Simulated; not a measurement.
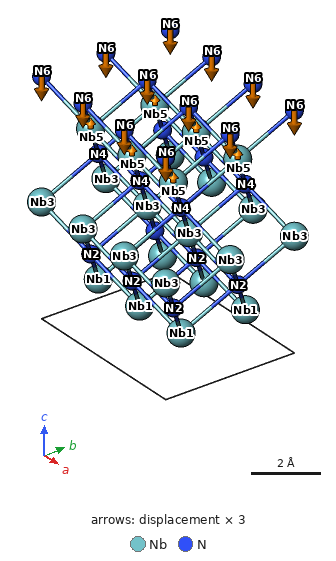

This is a constrained relaxation of a slab of composition NbN (cut from the Fm-3m phase). The starting structure is drawn; orange arrows show the displacements, 3 times their true length.

Style: ball-and-stick. Shown: the 3 × 2 repeat of the cell, outlined in the plane, without the vacuum, slightly off an axis.

Case: clean slab, lower half held. The slab is the (1 1 1) face of NbN. 3 atoms are held fixed.

These are results of DFT PBEsol, scalar-relativistic, plane waves, PAW, not measurements. (plane-wave cutoff 420 eV; k-point mesh 9 × 9 × 1; occupations gaussian; smearing width 0.1 eV; no spin polarisation; dipole correction; atoms relaxed in a fixed cell; force threshold 0.03 eV/Å; at most 70 steps)

Atoms of which element are displaced furthest, and by how much?

Answer. Nitrogen: up to 0.25 Å, against 0.11 Å for niobium.

What happened in the run?

Answer. The largest move is that of N6, 0.25 Å along the normal (−c). Largest moves by element: N 0.25 Å, Nb 0.11 Å. The cell stays as it was. Some distances before and after: Nb5–N6 2.190 → 2.001 Å, Nb3–Nb5 3.097 → 3.190 Å, N4–Nb5 2.190 → 2.268 Å, Nb3–N4 2.190 → 2.180 Å. Among the angles between lasting bonds that change: Nb5–N6–Nb5 90.0° → 101.4°, N6–Nb5–N6 90.0° → 101.4°, N4–Nb5–N6 180.0° → 168.7°. Over 4 geometry steps the energy falls by 0.910 eV per cell of the calculation. Largest force component left free by the constraints: 5 eV/Å at the start, 0.013 eV/Å at the end. Cost: 17 s on 2 threads of Arm Neoverse V2, with other jobs on the host, peak memory 0.43 GiB.
